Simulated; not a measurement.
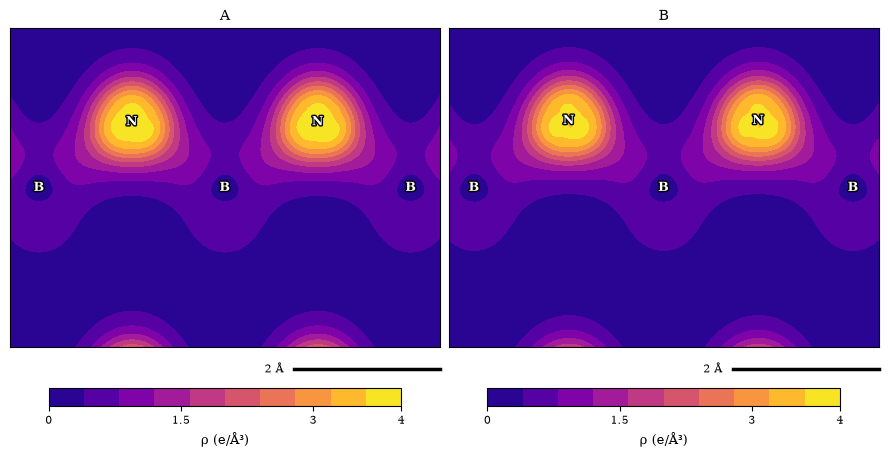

BN. The valence pseudo-density of two cells that differ in size, on the (011̄) plane of each (indices in the axes of the calculation cell), at one length scale and on one colour scale: B has 6.3 Å³ an atom and A 5.9.

Theory: DFT, PBE, plane-wave PAW, default files, scalar-relativistic.

Core electrons are frozen (PAW), and the valence fields are smoothed inside the atomic spheres.

What changes from the larger cell to the smaller?

From the larger cell to the smaller, the shortest B–N contact goes from 1.60 to 1.57 Å, and the density at its midpoint from 1.3 to 1.4 e/Å³; the pressure goes from −17 to 3.0 GPa; the Kohn–Sham gap goes from 4.4 eV to 4.5 eV.

Two timed runs behind this (inputs of 2 atoms) took 2 s of wall time each, on one thread of Intel Xeon Platinum 8488C (Sapphire Rapids). The hosts were shared, so the times are rough. The program was a development build.
